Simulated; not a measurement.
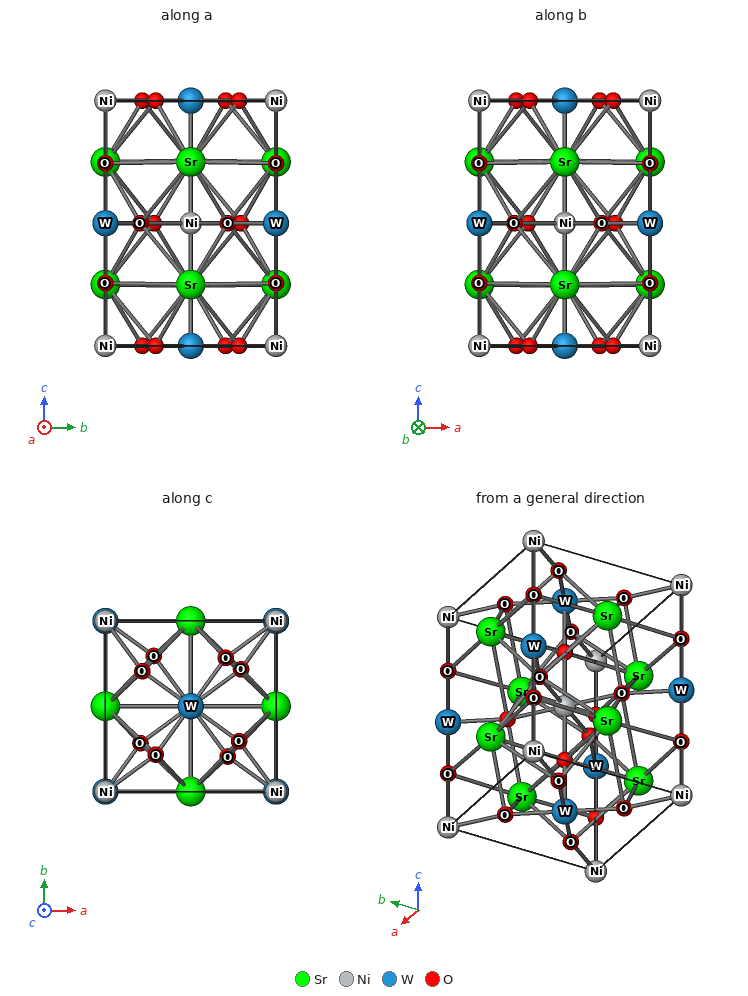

View along the a axis, along the b axis, along the c axis and from a general direction, drawn as a ball-and-stick model. The box is the conventional unit cell; atoms on or close to its faces, edges and corners are drawn wherever they repeat.

What is the formula unit?

Answer. Sr$_{2}$NiWO$_{6}$. The cell holds 4 Sr, 2 Ni, 2 W, 12 O, counting shared atoms by their share.

Name the space group.

Answer. I4/m (No. 87), with Sr on 4d, Ni on 2a, W on 2b, O on 8h and O on 4e.

Does the bonding give isolated units, chains, sheets or a framework?

Answer. The bonds build a three-dimensional framework.

It goes back to a structure based on an entry of the Crystallography Open Database. It was relaxed at fixed volume with DFT PBEsol, scalar-relativistic, plane waves, PAW.

At this level of theory the run's own cell isn't at rest (compressed, at 5 GPa), so its distances can differ from those at equilibrium, the more so the softer the solid.

Time and hardware: a run of the PBEsol fixed-volume relaxation behind this (10 atoms in its input) needed 2.2 min of wall time on 2 threads of Intel Xeon Platinum 8488C (Sapphire Rapids), with a peak memory of 1 GiB. The host was shared with other jobs. The program was a development build.
